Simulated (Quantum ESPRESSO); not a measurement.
## Ta₂N: 7 runs along one coordinate

System: Ta₂N (P-3m1, 3 atoms in the cell).
Method: Kohn-Sham DFT of a periodic cell, PBE, SSSP 1.3 efficiency PBE, no spin polarisation (Quantum ESPRESSO 7.5).

The 7 runs differ only in the geometry, by an even scaling of the cell at fixed fractional positions. The structure derives from a Materials Project entry.

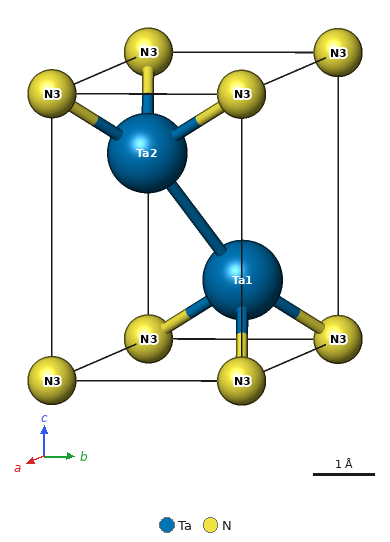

Figure 1. The structure of run 4 (ball-and-stick view of the cell of the calculation, seen at an oblique angle; atoms are numbered from 1 in the order of the input).

**Input of run 4**
```
&CONTROL
  calculation = 'scf'
  prefix = 'pwscf'
  outdir = './tmp'
  pseudo_dir = './pseudo'
  tprnfor = .true.
  tstress = .true.
  disk_io = 'nowf'
/
&SYSTEM
  ibrav = 0
  nat = 3
  ntyp = 2
  ecutwfc = 60
  ecutrho = 480
  nbnd = 23
  occupations = 'smearing'
  smearing = 'fd'
  degauss = 0.00367493
/
&ELECTRONS
  conv_thr = 6d-10
  electron_maxstep = 120
  mixing_beta = 0.5
/
ATOMIC_SPECIES
Ta   180.9479 Ta_pbe_v1.uspp.F.UPF
N     14.0070 N.pbe-n-radius_5.UPF
CELL_PARAMETERS angstrom
   3.1128615060    0.0000000000    0.0000000000
  -1.5564307530    2.6958171426    0.0000000000
   0.0000000000    0.0000000000    4.8698410000
ATOMIC_POSITIONS crystal
Ta     0.3333333333    0.6666666667    0.2547110000
Ta     0.6666666667    0.3333333333    0.7452890000
N      0.0000000000    0.0000000000    0.0000000000
K_POINTS automatic
10 10 6 0 0 0
```

Command:
```bash
OMP_NUM_THREADS=1 pw.x -in pw.in > pw.out
```

Lattice vectors (Å) and fractional positions of run 4:
```
   3.112862    0.000000    0.000000
  -1.556431    2.695817    0.000000
   0.000000    0.000000    4.869841
Ta  0.333333  0.666667  0.254711
Ta  0.666667  0.333333  0.745289
N   0.000000  0.000000  0.000000
```

Run 6 differs from it as follows:
```diff
-   3.1128615060    0.0000000000    0.0000000000
-  -1.5564307530    2.6958171426    0.0000000000
-   0.0000000000    0.0000000000    4.8698410000
+   3.1538249076    0.0000000000    0.0000000000
+  -1.5769124538    2.7312924890    0.0000000000
+   0.0000000000    0.0000000000    4.9339252043
```

**Results, with one run withheld**

```tsv
run	volume per atom (Å³)	free energy per atom, from the lowest run given (meV)	pressure (GPa)
1	12.805	40.20	18.03
2	13.077	15.54	10.80
3	13.350	2.54	4.31
4	13.622	0.00	−1.52
5	13.895	6.87	−6.75
6	14.167	?	?
7	14.439	45.08	−15.68
```

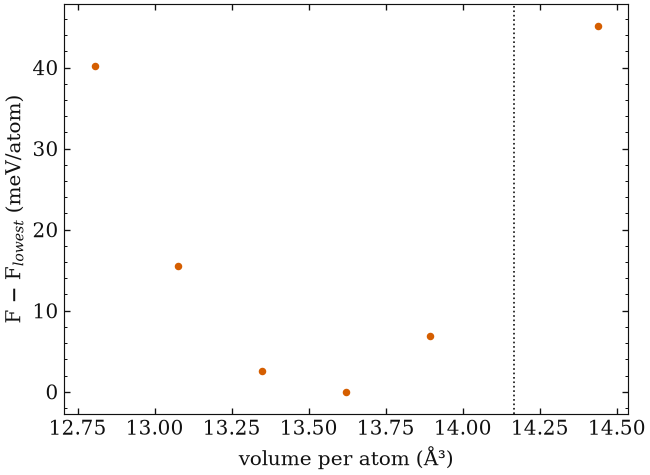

Figure 2. Free energy per atom of the runs given; the dotted line marks run 6.

Fit the runs given and predict run 6.

A cubic polynomial in V^(−2/3) (the Birch–Murnaghan form), fitted to the 6 runs given, misses them by at most 0.02 meV per atom. With x = V^(−2/3) − 0.17626 Å⁻², it reads F = −0.17887 + 630.67 x + 8.6942e+05 x² + 7.8882e+05 x³ (meV per atom). At run 6 it gives 22.19 meV per atom, and the run itself gives 22.18. The slope of the fit gives a pressure −dF/dV of −11.33 GPa there, and the run prints −11.46 GPa. The two needn't agree exactly: the fit is approximate, and the printed stress carries an error of its own. The fit has its minimum at 13.555 Å³ per atom, where V d²F/dV² gives 282 GPa. Cell shape and fractional positions are held, so this is the stiffness under even scaling; the relaxed bulk modulus wasn't computed.

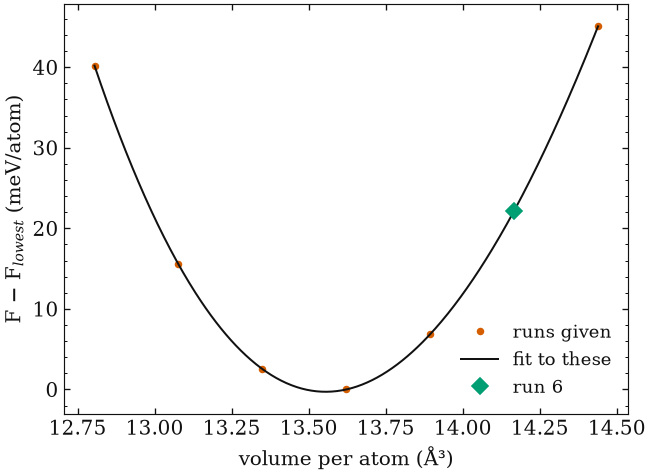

Figure 3. The fit and the withheld run.

**Some lines of the output (run 6)**
```
[...]
     total energy              =    -303.93759887 Ry
     total energy              =    -304.03907451 Ry
     total energy              =    -304.12750243 Ry
     total energy              =    -304.13000857 Ry
     total energy              =    -304.13015611 Ry
     total energy              =    -304.13017679 Ry
     total energy              =    -304.13018128 Ry
     total energy              =    -304.13018136 Ry
     total energy              =    -304.13018139 Ry
     the Fermi energy is    18.7554 ev
!    total energy              =    -304.13018139 Ry
     The total energy is F=E-TS. E is the sum of the following terms:
     Computing stress (Cartesian axis) and pressure
          total   stress  (Ry/bohr**3)                   (kbar)     P=     -114.57
```

Notes on the run: SCF correction compared to forces is large; negative rho. Spin–orbit coupling is left out, which matters for Ta. The cell holds an odd number of electrons but the run has no spin polarisation.

Run times: 7 timed runs behind this (PBE single point; inputs of 3 atoms) took 38 to 42 s of wall time each (median 40 s), on one thread of Intel Xeon 6975P-C (Granite Rapids). The hosts were shared with other jobs, which can slow a run.
